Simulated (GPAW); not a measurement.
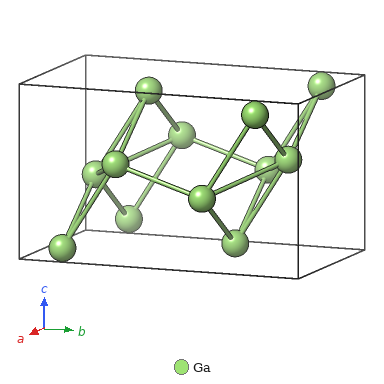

System: Ga, space group Cmce (No. 64). The picture shows the conventional cell.

Input of the run:
```
from ase import Atoms
from ase.eos import EquationOfState
from ase.io import Trajectory
from ase.units import GPa
from gpaw import GPAW, PW

atoms = Atoms(['Ga', 'Ga', 'Ga', 'Ga'],
              cell=[[2.2615, -3.8305, 0.0],
                    [2.2615, 3.8305, 0.0],
                    [0.0, 0.0, 4.524]],
              scaled_positions=[[0.3451, 0.6549, 0.419],
                                [0.1549, 0.8451, 0.919],
                                [0.6549, 0.3451, 0.581],
                                [0.8451, 0.1549, 0.081]],
              pbc=True)

traj = Trajectory('eos.traj', 'w')
volumes, energies = [], []
for x in [0.94, 0.96, 0.98, 1.0, 1.02, 1.04, 1.06]:
    a = atoms.copy()
    a.set_cell(atoms.cell * x**(1 / 3), scale_atoms=True)
    calc = GPAW(mode=PW(600),
                xc='LDA',
                kpts={'size': (6, 6, 5), 'gamma': True},
                occupations={'name': 'fermi-dirac', 'width': 0.05},
                nbands=16,
                convergence={'density': 1e-05, 'energy': 1e-05},
                maxiter=150,
                txt=f'eos-{x:.2f}.txt')
    a.calc = calc
    energies.append(a.get_potential_energy(force_consistent=True))
    volumes.append(a.get_volume())
    p = -a.get_stress()[:3].mean() / GPa
    calc.write(f'eos-{x:.2f}.gpw')
    traj.write(a)
    print(f'{x:.2f} {volumes[-1]:10.4f} A^3 {energies[-1]:14.6f} eV {p:9.3f} GPa', flush=True)

v0, e0, B = EquationOfState(volumes, energies, eos='birchmurnaghan').fit()
print(f'V0 = {v0:.4f} A^3, E0 = {e0:.6f} eV, B0 = {B / GPa:.2f} GPa')
```

Run as:
```bash
OMP_NUM_THREADS=1 python run.py
```

Calculation (GPAW 26.7.0): PAW DFT in plane waves, on a grid or in atomic orbitals, no spin polarisation; energies at scaled volumes of the given cell, shape and fractions fixed, counted from the fit's minimum, third-order Birch-Murnaghan fit. Level: LDA.

- k mesh: 6×6×5
- occupations: Fermi–Dirac
- smearing width: 0.05 eV
- potentials: GPAW PAW data sets (gpaw data 1.2.1)
- wave cutoff: 600 eV
- program settings: basis pw

Predict the energy and pressure against volume. The volume takes the values 18.42, 18.81, 19.20, 19.59, 19.99, 20.38, 20.77 Å³/atom.

A third-order Birch–Murnaghan fit gives V0 = 18.67 Å³/atom, B0 = 65.5 GPa and B′ = 4.8. The energy is 0.71 meV/atom at volume 18.42 Å³/atom and 39.27 meV/atom at 20.77 Å³/atom; the lowest computed point is at volume 18.81 Å³/atom (0.22 meV/atom). The pressure falls from 0.91 GPa at volume 18.42 Å³/atom to −5.40 GPa at 20.77 Å³/atom, and changes sign near 18.67 Å³/atom.

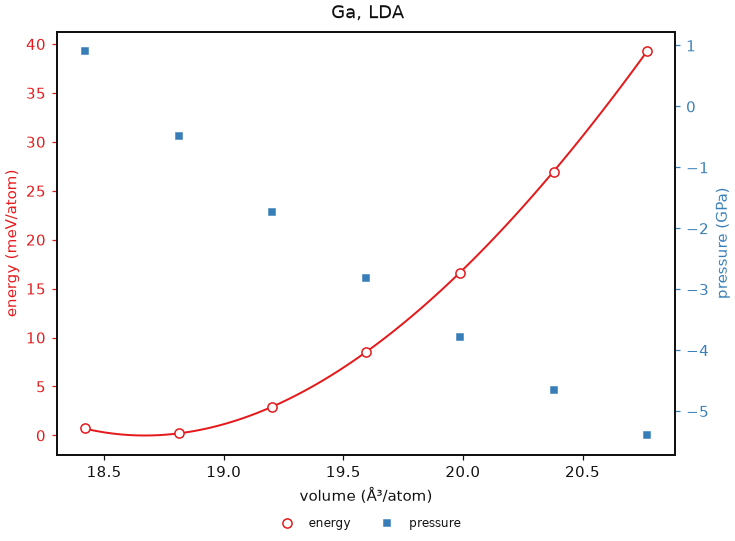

Keep in mind: the atomic fractions, and in a volume scan the shape, are frozen while scaling, which makes layered, chain and framework solids too stiff.

Time and hardware: the LDA equation of state behind this (4 atoms in its input) took 2.1 min of wall time on one thread of Intel Xeon 6975P-C (Granite Rapids). The host was shared with other jobs.
